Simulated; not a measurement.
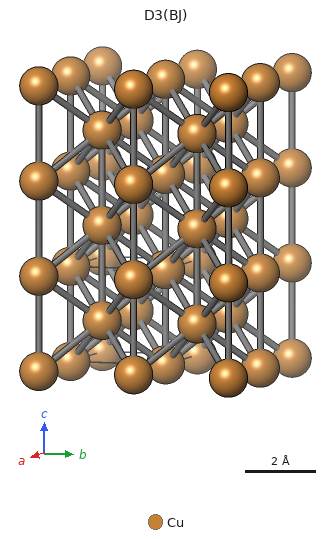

Crystalline Cu (set up in I4/mmm), relaxed (cell and atoms) with several dispersion corrections. The picture shows the result with D3(BJ). The picture is a ball-and-stick view of the conventional cell (2 times the calculation's cell), repeated 2 × 2 × 3 with one cell outlined, seen slightly off an axis. Lengths and directions refer to the drawn axes.

Computed with an electronic-structure code: PBE, built-in PAW. Set-up: plane-wave cutoff 420 eV; k-point mesh 13 × 13 × 13; occupations fermi-dirac; smearing width 0.05 eV; no spin polarisation; cell and atoms relaxed; force threshold 0.01 eV/Å.

| dispersion correction | volume (Å³/atom) | a (Å) | c (Å) |
| --- | --- | --- | --- |
| D3(BJ) | 11.353 | 2.874 | 2.749 |
| D4 | 11.448 | 2.885 | 2.752 |
| D3(BJ)-ATM | 11.504 | 2.890 | 2.756 |
| none | ? | ? | ? |

Q: One row is withheld. What does the calculation give there?

A: With none the volume is the largest of the series, above D3(BJ)-ATM (11.504). The calculation gives 12.023 Å³/atom (a = 2.947 Å, c = 2.768 Å). In order of volume: D3(BJ) < D4 < D3(BJ)-ATM < none; the spread is 5.9 %.

Whether another phase lies lower wasn't checked.

Cost: 4 timed runs behind this needed 5 to 8.2 s of wall time each, on 2 threads of Arm Neoverse V2. For example: PBE+D4 cell relaxation, 5 s; PBE+D3(BJ) cell relaxation, 6 s; PBE cell relaxation, 8.2 s. Each time covers all that its run computed. The hosts were shared, so the times are rough. The program was a development build.
